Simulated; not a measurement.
**A series of single points on BaTiO$_{3}$**

System: BaTiO$_{3}$ (R3m, 5 atoms in the cell).
Method: DFT r2SCAN+U, scalar-relativistic, plane waves, PAW, Ueff = 4 eV on Ti d, no spin polarisation.

The 5 runs differ only in the geometry, by a strain of the cell at fixed fractional positions. Against run 3, the strain is εxx = η and εyy = η. The structure derives from an entry of the Crystallography Open Database.

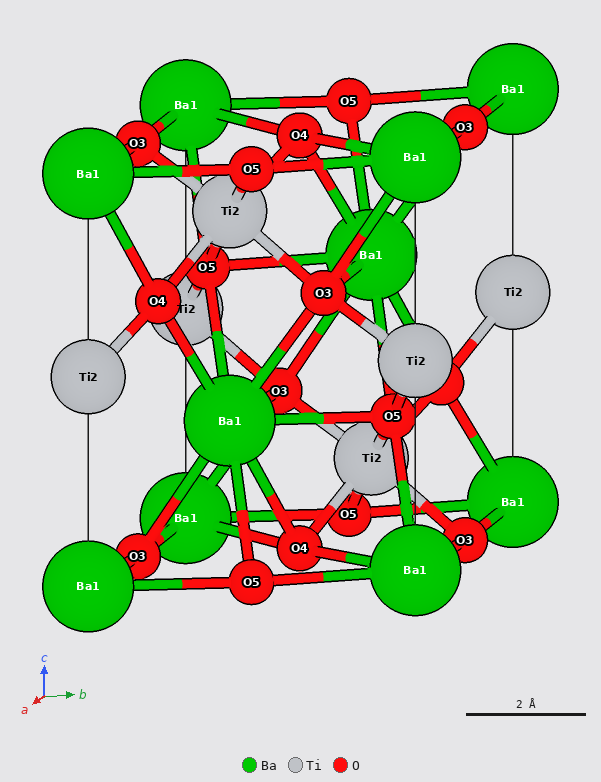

Figure 1. The structure of run 3 (ball-and-stick view of the cell 3 times as large as that of the calculation, set on its symmetry axes, seen slightly off an axis; atoms are numbered from 1 in the order of the input).

**Input of run 3**
```yaml
crystal:
  lattice:
    - [2.8368974874, 1.637883528, 2.3790184562]
    - [-2.8368974874, 1.637883528, 2.3790184562]
    - [0.0, -3.275767056, 2.3790184562]
  atoms:
    - { symbol: Ba, position: [0.9999656897, 0.9999656897, 0.9999656897] }
    - { symbol: Ti, position: [0.507704875, 0.507704875, 0.507704875] }
    - { symbol: O, position: [0.4922539385, 0.4922539385, 0.9865215584] }
    - { symbol: O, position: [0.4922539385, 0.9865215584, 0.4922539385] }
    - { symbol: O, position: [0.9865215584, 0.4922539385, 0.4922539385] }
basis:
  ecutwfc: 500
kpoints:
  mp_grid: { grid: [6, 6, 6] }
hamiltonian:
  xc: r2scan
  hubbard: { sites: [{ species: Ti, l: d, u_eff: 4.0 }] }
scf:
  occupations: { method: gaussian, width: 0.05 }
output:
  forces: true
  stress: true
  eigenvalues: true
```

Command:
```bash
dft run input.yaml --threads 2 --pin off --max-ram 5120MiB --backend cpu --events-out ev --progress --plain --runs-dir out
```

Lattice vectors (Å) and fractional positions of run 3:
```
   2.836897    1.637884    2.379018
  -2.836897    1.637884    2.379018
   0.000000   -3.275767    2.379018
Ba  0.999966  0.999966  0.999966
Ti  0.507705  0.507705  0.507705
O   0.492254  0.492254  0.986522
O   0.492254  0.986522  0.492254
O   0.986522  0.492254  0.492254
```

Run 4 differs from it as follows:
```diff
-    - [2.8368974874, 1.637883528, 2.3790184562]
-    - [-2.8368974874, 1.637883528, 2.3790184562]
-    - [0.0, -3.275767056, 2.3790184562]
+    - [2.9078199246, 1.6788306162, 2.3790184562]
+    - [-2.9078199246, 1.6788306162, 2.3790184562]
+    - [0.0, -3.3576612324, 2.3790184562]
```

**Results, with one run withheld**

```csv
run,strain parameter η (%),"free energy per atom, from the lowest run given (meV)",pressure (GPa),gap on the mesh (eV)
1,−5.0000,80.99,17.01,2.94
2,−2.5000,14.38,5.17,2.88
3,0.0000,0.00,−4.02,2.79
4,2.5000,?,?,?
5,5.0000,92.55,−16.45,2.47
```

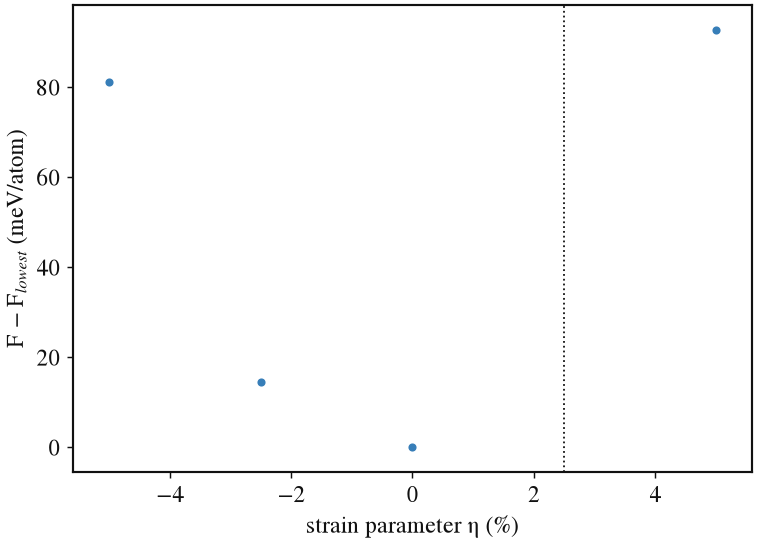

Figure 2. Free energy per atom of the runs given; the dotted line marks run 4.

Fit the runs given and predict run 4.

A quadratic polynomial in the coordinate, fitted to the 4 runs given, misses them by at most 2.57 meV per atom. With x = η + 0.6250, it reads F = −1.3518 − 3.1343 x + 3.5351 x² (meV per atom). At run 4 it gives 23.38 meV per atom, and the run itself gives 28.63. The fit has its minimum at η = −0.1817 %. The gap on the mesh goes, without turning, from 2.94 eV in run 1 to 2.47 eV in run 5; run 4 has 2.66 eV. These are gaps of this functional on this mesh, which can miss the band edges; they aren't the measured gap.

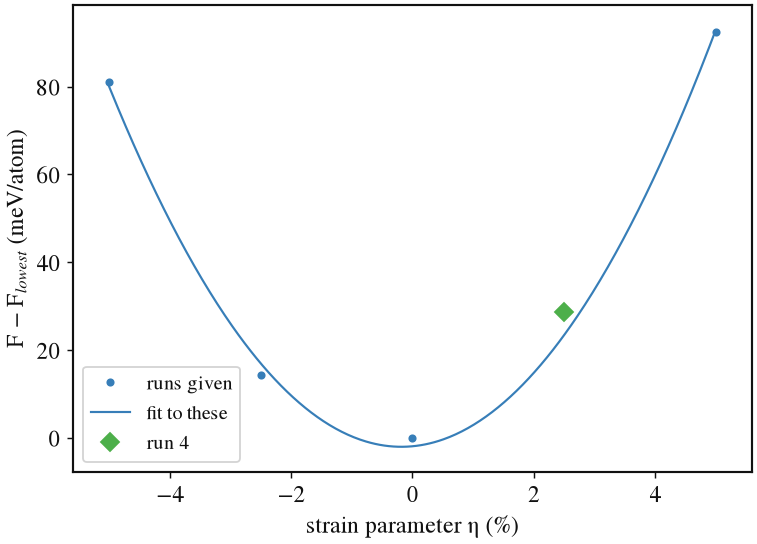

Figure 3. The fit and the withheld run.

**Output, shortened to warnings, some set-up lines, iterations and results (run 4)**
```
Basis set: ecut = 500 eV, 1791 PW (Γ), exchange–correlation on 128×128×128 points (64 copies of the dense FFT grid, shifted against one another)
Symmetry: 6 space group operations
k-points: 32 of 216 (time reversal used)
Initial density: superposition of atomic densities (chi_scale 0.1, normalization cell, long waves kept (reshape's long-wave potential 0.00 eV rms))
[...]
SCF iter   1: F=—  HF=-10180.794007 eV  |F-HF|=—  |Δ(HF+E_count)|=         —  Δρ=6.65e-2  dr2=4.48e0  dr2_τ=3.18e-1  ethr=3.10e-3  ⟨swp⟩=6.8  Hψ=4244  notcnv=0
SCF iter   2: F=—  HF=-10180.262726 eV  |F-HF|=—  |Δ(HF+E_count)|=   5.31e-1  Δρ=3.39e-2  dr2=6.54e-1  dr2_τ=1.01e-1  ethr=3.10e-3  ⟨swp⟩=3.5  Hψ=1972  notcnv=0  defer=32
SCF iter   3: F=—  HF=-10180.250504 eV  |F-HF|=—  |Δ(HF+E_count)|=   1.22e-2  Δρ=1.37e-2  dr2=1.58e-1  dr2_τ=1.35e-2  ethr=1.63e-3  ⟨swp⟩=2.2  Hψ=1223  notcnv=0  defer=32
SCF iter   4: F=—  HF=-10180.256956 eV  |F-HF|=—  |Δ(HF+E_count)|=   6.45e-3  Δρ=7.24e-3  dr2=3.18e-2  dr2_τ=4.28e-3  ethr=3.94e-4  ⟨swp⟩=2.6  Hψ=1421  notcnv=0  defer=32
SCF iter   5: F=—  HF=-10180.255910 eV  |F-HF|=—  |Δ(HF+E_count)|=   1.05e-3  Δρ=2.15e-3  dr2=3.66e-3  dr2_τ=2.71e-4  ethr=7.96e-5  ⟨swp⟩=2.4  Hψ=1459  notcnv=0  defer=32
SCF iter   6: F=—  HF=-10180.255697 eV  |F-HF|=—  |Δ(HF+E_count)|=   2.13e-4  Δρ=4.58e-4  dr2=1.75e-4  dr2_τ=1.44e-5  ethr=9.15e-6  ⟨swp⟩=2.0  Hψ=1194  notcnv=0  defer=32
SCF iter   7: F=—  HF=-10180.255704 eV  |F-HF|=—  |Δ(HF+E_count)|=   7.66e-6  Δρ=1.20e-4  dr2=1.07e-5  dr2_τ=3.57e-7  ethr=4.36e-7  ⟨swp⟩=2.8  Hψ=1332  notcnv=0  defer=32
SCF iter   8: F=—  HF=-10180.255704 eV  |F-HF|=—  |Δ(HF+E_count)|=   8.55e-7  Δρ=1.60e-5  dr2=1.82e-7  dr2_τ=5.96e-9  ethr=2.69e-8  ⟨swp⟩=2.7  Hψ=1384  notcnv=0  defer=32
SCF iter   9: F=-10180.255704 eV  HF=-10180.255704 eV  |F-HF|=1.60e-10  |Δ(HF+E_count)|=   4.42e-8  Δρ=1.44e-6  dr2=9.70e-10  dr2_τ=1.54e-10  ethr=2.50e-10  ⟨swp⟩=11.7  …
SCF 1 converged in 9 iterations: F = -10180.255704 eV  dr2 = 9.70e-10
SCF converged after 9 iterations
Free energy (F): -10180.255704 eV
Harris-Foulkes:  -10180.255704 eV  (|F-HF|=1.60e-10)
Internal energy: -10180.255704 eV  (E = F + TS)
E sigma→0 (E₀):  -10180.255704 eV
Fermi energy:    10.347673 eV
--- Per-component energies (eV) ---
  E_band       = -223.202234
  E_kinetic    = 964.809532
  E_local      = -2194.090506  (includes V_loc(G=0)·N_el)
  E_nonlocal   = 197.369229
  E_hartree    = 844.525929
  E_xc         = -473.313942
  E_vxc        = -601.587963  (∫ρ·V_xc dr)
  E_hubbard    = 3.219205  (on-site DFT+U / exact-exchange correction)
  E_vhub       = 2.296160  (the Hubbard potential's part of the band-sum identity)
  E_paw        = -6782.961586  (= ΣΔE_a)
  E_vpaw       = -317.954752  (= ΣTr[D̂ρ^β])
  E_aug_tail   = 0.003236  (compensation charges beyond the density's cutoff)
  E_vtau       = 36.900999  (kinetic-family band-sum trace: ∫τ·v_τ [+ j·A + Jᵃ·Aᵃ] dr)
  E_ewald      = -2739.537937
  E_core_change = -0.278864  (= ΣΔE_core)
  E_smearing   = -0.000000  (= −TS)
  E_closure    = 0.000000  (closes the sum)
  Σ components = -10180.255704   (vs F -10180.255704, Δ=0.00e0)
--- Forces (eV/Å), atoms counted from 1 ---
  atom   1  Ba     0.00000000    -0.00000000     0.03840223
  atom   2  Ti     0.00000000    -0.00000000     0.48320538
  atom   3  O     -0.00000000     0.28777982    -0.17389026
  atom   4  O      0.24922464    -0.14388991    -0.17389026
  atom   5  O     -0.24922464    -0.14388991    -0.17389026
  max |Σ_I F_I| component: 6.32e-5 eV/Å
--- Stress (GPa, compression-positive) ---
      -11.182400       0.000000      -0.000000
        0.000000     -11.182400       0.000000
       -0.000000      -0.000000     -10.877423
  P = ⅓ Tr σ = -11.0807 GPa (-110.807 kbar)
Occupation matrices written to [file]
```

Run times: 5 timed runs behind this (r2SCAN+U single point; inputs of 5 atoms) took 9.2 to 11 s of wall time each (median 10 s), on 2 threads of Intel Xeon Platinum 8488C (Sapphire Rapids). The hosts were shared with other jobs. The program was a development build.
